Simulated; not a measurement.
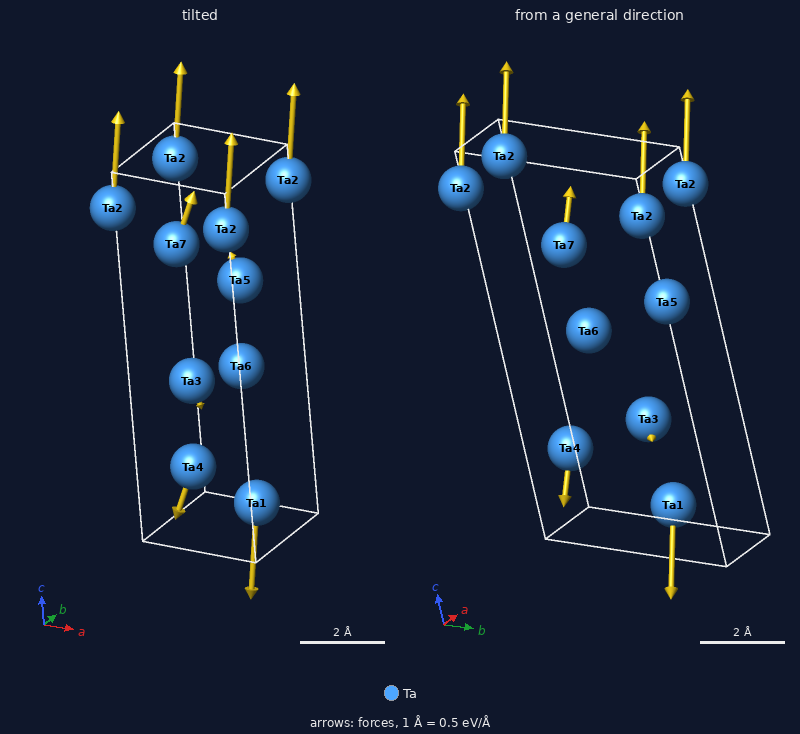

Spheres-only representation of a periodic structure, projected slightly off an axis and from a general direction. The frame is the simulation cell; atoms at its boundary are shown with their periodic copies. The arrows are the computed forces on the atoms.

System: Ta. Results below were computed with an electronic-structure code, DFT PBEsol, scalar-relativistic, plane waves, PAW; the settings were plane waves up to 420 eV, a 16×10×5 k-point grid, Gaussian smearing of 0.15 eV, no spin polarisation.

### Are the forces small enough to call this converged?

No. The atoms still feel forces of up to about 0.95 eV/Å, far above a usual threshold of 0.01 to 0.03 eV/Å.

### On which atom is the force largest?

Ta1 and Ta2, about 0.95 eV/Å.

Provenance: a structure as deposited in the Crystallography Open Database. The crystal was then opened or pressed together across a cut. It was run through an electronic-structure code as a DFT input.

Cost: the PBEsol single point behind this (7 atoms in its input) took 42 s on 2 threads of Intel Xeon Platinum 8375C (Ice Lake), with a peak memory of 1.8 GiB. The host was shared, and the program was a development build.
